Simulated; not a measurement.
# Single-point calculation, with input and output: HfSi₂

The run: single-point calculation of HfSi₂ (Cmcm, 6 atoms in the cell). Method and program: DFT, PBE, plane waves, PAW, no spin polarisation.

The structure derives from an entry of the Crystallography Open Database. Figures and captions count atoms from 1; the log counts them from 0 in places.

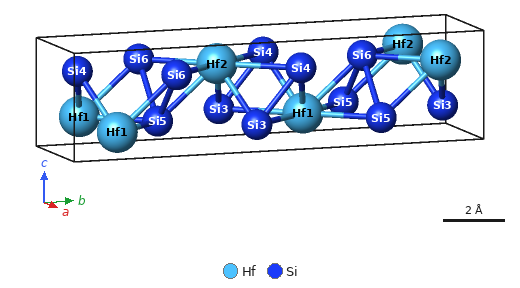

Figure 1. The input geometry (ball-and-stick view of the cell 2 times as large as that of the calculation, set on its symmetry axes, seen slightly off an axis; atoms are numbered from 1 in the order of the input).

## Summary

- outcome: converged
- space group (tolerance 0.01 Å): Cmcm (63)
- electrons treated: 68
- free energy: −33989.2657 eV
- Fermi energy: 16.241 eV
- gap on the k-point mesh: none (metallic)
- pressure: 6.19 GPa
- largest force (length of the vector): 0.175 eV/Å
- hardware: 2 threads of AMD EPYC (Zen 3), 32 GiB of memory available, shared host
- wall time: 51 s (CPU time 1.7 min)
- peak memory: 1.8 GiB

Settings chosen away from the usual ones: hamiltonian.xc set to pbe (from r2scan); scf.algorithm set to direct_min; basis.ecutwfc removed. Spin–orbit coupling is left out, which matters for Hf. The cell is under a pressure of 6.2 GPa at this level, so it is not at its equilibrium volume.

## Input
```yaml
crystal:
  lattice:
    - [1.8128151881, -7.1830752711, 0.0]
    - [1.8128151881, 7.1830752711, 0.0]
    - [0.0, 0.0, 3.6176875734]
  atoms:
    - { symbol: Hf, position: [0.8949348553, 0.1050651447, 0.25] }
    - { symbol: Hf, position: [0.1050651447, 0.8949348553, 0.75] }
    - { symbol: Si, position: [0.5538095587, 0.4461904413, 0.25] }
    - { symbol: Si, position: [0.4461904413, 0.5538095587, 0.75] }
    - { symbol: Si, position: [0.2501840808, 0.7498159192, 0.25] }
    - { symbol: Si, position: [0.7498159192, 0.2501840808, 0.75] }
kpoints:
  mp_grid: { grid: [10, 10, 10] }
hamiltonian:
  xc: pbe
scf:
  occupations: { method: gaussian, width: 0.1 }
  algorithm: direct_min
output:
  forces: true
  eigenvalues: true
  stress: true
```

Launch command:
```bash
dft run input.yaml --threads 2 --pin off --max-ram 5120MiB --backend cpu --events-out ev --progress --plain --runs-dir out
```

## Output
```
basis.fft_grid_basis auto: the FFT boxes are laid along the combinations [[1, 1, 0], [0, 1, 0], [0, 0, 1]] of the cell's own vectors, 3.626, 7.408 and 3.618 Å long. The dense box has 25×50×25 points. Along the cell's own vectors, as sized, it would have 50×50×25, 2.00 times as many. Of the 8 symmetry operations that the crystal satisfies within crystal.symmetry.tolerance (time reversal apart; of a slab, those that keep its plane) the dense box along the cell's own vectors carries 8, and the one as laid loses 4 of those. basis.fft_grid_basis: typed keeps the cell's own vectors: state it where this run's energies or levels are differenced outside the engine with another run's, or held beside a run that keeps those vectors.
Engine: dft, x86_64-unknown-linux-gnu
Pseudopotentials: kind: paw
Pseudopotential: Hf, paw, valence charge 26, recommended cutoff 420 eV (normal), Hf.paw
Pseudopotential: Si, paw, valence charge 4, recommended cutoff 420 eV (normal), Si.paw
Functional definition: PBE
  parameter kappa = 0.804
  parameter beta = 0.06672455060314922
  exchange = pbe_x(kappa = kappa, mu = beta*pi^2/3)
  correlation = pbe_c(beta = beta)
Crystal: 6 atoms, lattice volume = 94.216 Å³
Basis set: ecut = 420 eV, 1827 PW (Γ), FFT grids on a1+a2, a2, a3, exchange–correlation on 50×100×50 points (8 copies of the dense FFT grid, shifted against one another)
Bands: 41, of which v1, the nominal top of the filled ones, is band 34 counted from 1 (33 counted from 0)
Symmetry: 8 space group operations
Space group: Cmcm (ITA 63), of the structure as read, at distance tolerance 4.6e-5 Å
k-points: 186 of 1000
Non-local potential: Hf, projectors of the file, l = 0: 3, l = 1: 2, l = 2: 2, l = 3: 3
Non-local potential: Si, projectors of the file, l = 0: 2, l = 1: 2, l = 2: 2
PAW form: soft (Blöchl's): semilocal exchange-correlation on the pseudo side does not see the compensation charge
PAW one-centre angular grid: Hf, 590 points (default); XC on 64 Gauss nodes
PAW one-centre angular grid: Si, 110 points (default); XC on 64 Gauss nodes
Initial density: superposition of atomic densities (neutral atoms: chi_scale 0, normalization atom), corrected by the library's trained network
Initial wavefunctions: pseudopotential atomic-orbital guess
Functional: x = pbe(κ = 0.804, μ = 0.2195149727645171), c = pbe(β = 0.06672455060314922)
SCF iter   1: F=—  HF=-33989.266342 eV  |F-HF|=—  |Δ(HF+E_count)|=         —  Δρ=2.94e-3  dr2=2.80e-2  ethr=1.77e-3  ⟨swp⟩=6.3  Hψ=31652  notcnv=0
preconditioner: auto → Kerker (q_TF=auto, 2.584 Å⁻¹)  [metal: Δε(μ)=0.005 eV  Ē_g=11.054 eV  σ=0.100 eV  W_gap=0.03  n_scr=30 (ndim 8)  ℏωp=27.6 eV  f_vac=0.000  D(μ)=1.30/eV (n_scr^D=2)]
SCF iter   2: F=—  HF=-33989.268459 eV  |F-HF|=—  |Δ(HF+E_count)|=   2.12e-3  Δρ=1.92e-3  dr2=1.31e-2  ethr=4.11e-5  ⟨swp⟩=5.7  Hψ=21558  notcnv=0  defer=45
SCF iter   3: F=—  HF=-33989.266103 eV  |F-HF|=—  |Δ(HF+E_count)|=   2.36e-3  Δρ=7.06e-4  dr2=1.33e-3  ethr=1.92e-5  ⟨swp⟩=3.2  Hψ=15361  notcnv=0  defer=17
iter 4 solved again at ethr=4.83e-9 eV; its pass at ethr=1.96e-6 eV (dr2=3.28e-6 eV) is discarded
SCF iter   4: F=—  HF=-33989.265671 eV  |F-HF|=—  |Δ(HF+E_count)|=   4.32e-4  Δρ=3.65e-5  dr2=4.90e-6  ethr=4.83e-9  ⟨swp⟩=5.1  Hψ=43644  notcnv=0  defer=1
eigensolver tolerance schedule calibrated: the retry pair's looser diagonalisation under-reported the residual by θ = 0.33 (0.13/decade); ethr = c·dr2/N_el runs at the constant in force after the calibration composes with the one it found (an armed cap, an earlier calibration), c = 6.3e-2
SCF iter   5: F=-33989.265670 eV  HF=-33989.265670 eV  |F-HF|=4.13e-8  |Δ(HF+E_count)|=   1.17e-6  Δρ=4.10e-6  dr2=1.78e-8  ethr=4.51e-9  ⟨swp⟩=2.9  Hψ=14481  notcnv=0
the search or the solves at the SCF's close seem to have found levels that the self-consistency loop had missed (the run counts 1). By its estimate they hold under 1e-12 electrons; where the run keeps them, the occupations were computed again with them
SCF 1 converged in 5 iterations: F = -33989.265670 eV  dr2 = 1.78e-8
  Residual-converged pass: ⟨swp⟩=4.0  Hψ=23218  notcnv=0  max |occ|·‖R‖ = 6.5e-6 eV (tolerance 6.7e-6 eV)  dr2=3.13e-8  dr2_onsite=2.72e-8  max |Δocc| = 1.6e-8
  greatest PAW one-centre occupation: 0.998 electrons in one spin orbital (limit 2), on the Hf atom at site 1 (counted from 0), in its partial waves of l = 0
```

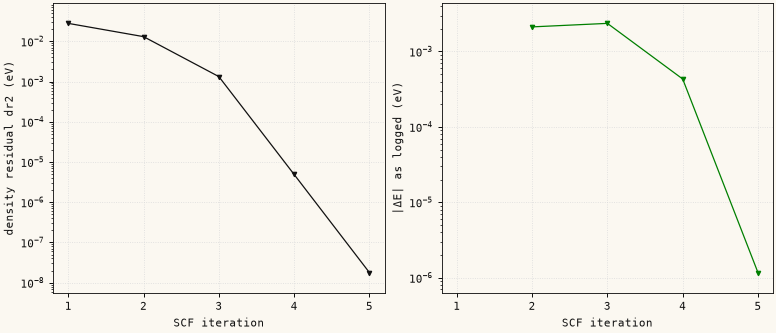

Figure 2. Convergence of the self-consistent field: density residual dr2 and size of the energy change against the SCF iteration. The residual falls at every step.

```
SCF converged after 5 iterations
Stability not checked: this state was not tested for a lower state beside it, because a direct minimisation reached the state, and no test of it is asked (direct_minimisation; see scf.lower_state_search)
Free energy (F): -33989.265670 eV
Harris-Foulkes:  -33989.265670 eV  (|F-HF|=4.13e-8)
Internal energy: -33989.259199 eV  (E = F + TS)
E sigma→0 (E₀):  -33989.262435 eV
Entropy (-TS):   -0.006471 eV (-1.079 meV/atom)
Fermi energy:    16.240760 eV
--- Per-component energies (eV) ---
  E_band       = 33.704268
  E_kinetic    = 1023.867583
  E_local      = -12945.766798  (includes V_loc(G=0)·N_el)
  E_nonlocal   = -2385.392527
  E_hartree    = 6117.222269
  E_xc         = -828.372091
  E_vxc        = -729.956714  (∫ρ·V_xc dr)
  E_paw        = -15906.177109  (= ΣΔE_a)
  E_vpaw       = 2836.500630  (= ΣTr[D̂ρ^β])
  E_aug_tail   = 0.000022  (compensation charges beyond the density's cutoff)
  E_ewald      = -9064.640546
  E_smearing   = -0.006471  (= −TS)
  E_closure    = 0.000000  (closes the sum)
  Σ components = -33989.265670   (vs F -33989.265670, Δ=0.00e0)
--- Forces (eV/Å), atoms counted from 1 ---
  atom   1  Hf    -0.00000000    -0.03221428    -0.00000000
  atom   2  Hf     0.00000000     0.03221428     0.00000000
  atom   3  Si    -0.00000000    -0.17487446    -0.00000000
  atom   4  Si     0.00000000     0.17487446     0.00000000
  atom   5  Si     0.00000000     0.00163785     0.00000000
  atom   6  Si    -0.00000000    -0.00163785    -0.00000000
  max |Σ_I F_I| component: 2.80e-17 eV/Å
--- Stress (GPa, compression-positive) ---
        6.365527      -0.000000      -0.000000
       -0.000000       5.793219       0.000000
       -0.000000       0.000000       6.412202
  P = ⅓ Tr σ = 6.1903 GPa (61.903 kbar)
--- Band table (eV; the first three rows and the last of 186) ---
  k-point 0: bands = ["-45.6443", "-45.6389", "-14.5044", "-14.3944", "-14.3752", "-14.3620", "-14.3554", "-14.3200", "3.2056", "4.3330", "4.3446", "4.3476", "4.3509", "4.3527", "4.3542", "4.3558", "4.3596", "4.3618", "4.3645", "4.3655", "4.3660", "4.3726", "4.3801", "5.3181", "7.5039", "12.3464", "12.9206", "13.0178", "13.2309", "13.5667", "13.6136", "13.6182", "13.6365", "16.2566", "17.3863", "17.5667", "17.9417", "18.1629", "18.3670", "18.7446", "18.7826"]
  k-point 1: bands = ["-45.6438", "-45.6387", "-14.5005", "-14.3926", "-14.3795", "-14.3744", "-14.3529", "-14.3339", "3.3328", "4.3346", "4.3442", "4.3480", "4.3514", "4.3528", "4.3544", "4.3546", "4.3609", "4.3622", "4.3632", "4.3658", "4.3676", "4.3722", "4.3785", "5.4064", "7.6473", "11.5232", "12.1135", "13.1022", "13.2988", "13.5947", "13.6393", "13.7850", "14.2621", "16.7039", "16.8918", "17.2928", "17.5328", "17.9457", "18.4068", "19.0070", "19.3846"]
  k-point 2: bands = ["-45.6425", "-45.6382", "-14.4909", "-14.4159", "-14.3878", "-14.3723", "-14.3685", "-14.3563", "3.7058", "4.3398", "4.3422", "4.3480", "4.3514", "4.3529", "4.3543", "4.3548", "4.3605", "4.3645", "4.3645", "4.3664", "4.3707", "4.3711", "4.3764", "5.6714", "8.0545", "10.1757", "10.8484", "13.2044", "13.4779", "13.6326", "13.6467", "13.9576", "15.0369", "16.0552", "16.5320", "17.0488", "17.5267", "17.7381", "19.0625", "19.1517", "19.5533"]
  k-point 185: bands = ["-45.6380", "-45.6380", "-14.5085", "-14.5085", "-14.3906", "-14.3906", "-14.3710", "-14.3710", "4.3320", "4.3320", "4.3455", "4.3455", "4.3541", "4.3541", "4.3564", "4.3564", "4.3664", "4.3664", "4.3708", "4.3708", "4.3744", "4.3744", "6.4873", "6.4873", "6.9319", "6.9319", "11.9877", "11.9877", "12.8870", "12.8870", "13.8657", "13.8657", "15.2412", "15.2412", "16.3326", "16.3326", "18.7435", "18.7435", "19.5456", "19.5456", "19.5497"]
```

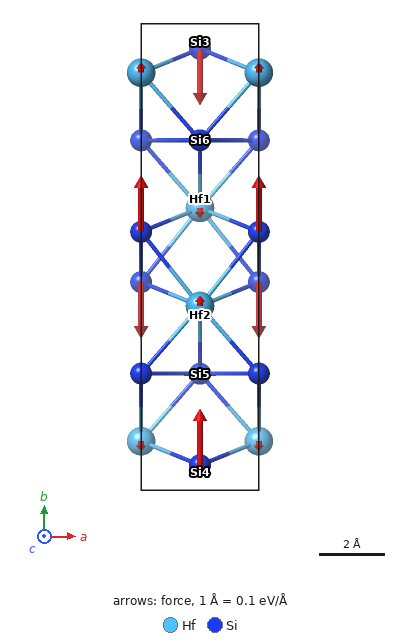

Figure 3. Forces on the atoms as red arrows (ball-and-stick view of the cell 2 times as large as that of the calculation, set on its symmetry axes, along the c axis; atoms are numbered from 1 in the order of the input); the smallest are left out. The largest act on Si3, Si4 (0.17 eV/Å). The geometry is not a stationary point of this energy.
